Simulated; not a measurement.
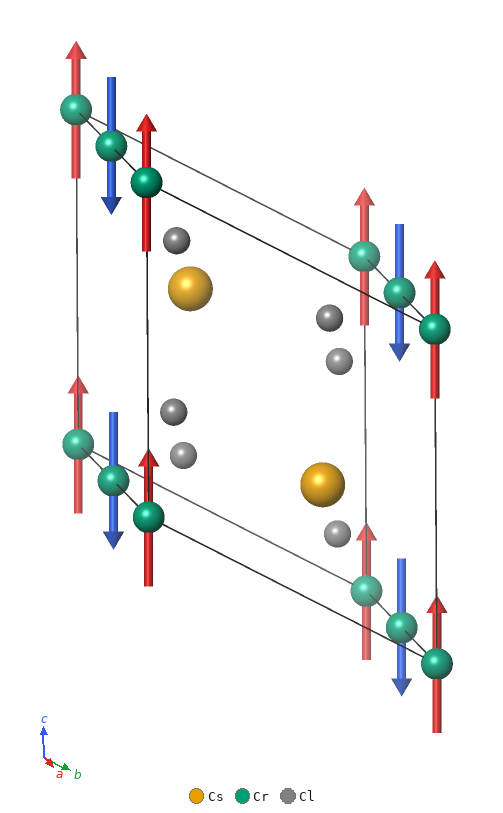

Shown here is a spheres-only view of the crystal, taken slightly off an axis. The cell (the run's own, in a reduced setting) is drawn as a box. Arrows are the site magnetic moments above 0.25 μB (those induced on non-metal atoms are left out); longer means larger, and red and blue are up and down (without spin-orbit coupling the axis itself is arbitrary).

This is the state reached for CsCrCl3. All computed values are from DFT PBEsol, scalar-relativistic, plane waves, PAW. Settings: a cutoff energy of 420 eV, k-points about 0.17 Å⁻¹ apart, Gaussian smearing of 0.05 eV, collinear spins.

Q: Classify the order and state the moments.

A: Antiferromagnetic (within this cell). Site moments: 1 Cr +3.3 μB and 1 Cr −3.3 μB. The net spin moment of the whole cell is 0.0 μB.

Origin of the cell: a structure listed in the Materials Project. The cell was then strained or its atoms displaced on purpose. A calculation with the program used it as input.

Timing: the PBEsol single point behind this (10 atoms in its input) took 3.6 min of wall time on 2 threads of Intel Xeon Platinum 8488C (Sapphire Rapids), with a peak memory of 2.4 GiB. The host was shared, and the program was a development build.
